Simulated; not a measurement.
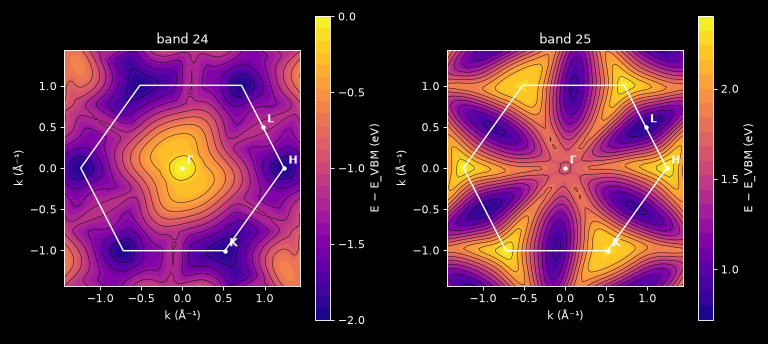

Two bands of HfSeS in space group P3m1 over the plane through Γ, H and L: the highest mostly filled and the lowest mostly empty one.

All numbers here come from an electronic-structure code, DFT PBE, scalar-relativistic, plane waves, PAW; levels and slopes on a dense k mesh at the converged density. No spin polarisation. Mesh 24×24×14, interpolated with the band slopes. The geometry was not relaxed (largest force 0.3 eV/Å). The cell comes from a database of computed structures, not from a measurement.

### Give both levels and their distance at the named points.

| point | lower band (eV) | upper band (eV) | distance (eV) |
| --- | --- | --- | --- |
| Γ | 0.00 | 1.62 | 1.62 |
| K | −1.96 | 2.24 | 4.20 |
| H | −1.97 | 2.35 | 4.31 |
| L | −1.11 | 0.78 | 1.90 |

### Where are the band edges of the whole zone?

The valence band has one maximum at Γ, two bands meeting there, with masses of 0.14 and 0.36 mₑ along x, 0.14 and 0.36 mₑ along y and 4.96 mₑ along z; the conduction band has three equivalent minima at L, principal masses 0.23, 1.28 and 3.53 mₑ. The gap is indirect, 0.78 eV at this level of theory (semilocal functionals give gaps that are too small, and can reorder valleys that lie close).

Spin-orbit coupling, left out here, can change the gap, its kind, the place of the band edges and the masses, since the compound holds Hf and Se.

Time and hardware: the run behind this (3 atoms in its input) took 3.4 min on one thread of Arm Neoverse V1, with a peak memory of 0.97 GiB. Command: `dft run input.yaml --threads 1 --pin off --max-ram 3072MiB --backend cpu --events-out ev --progress --plain --runs-dir out`. The host was shared, so the time is rough. The program was a development build.
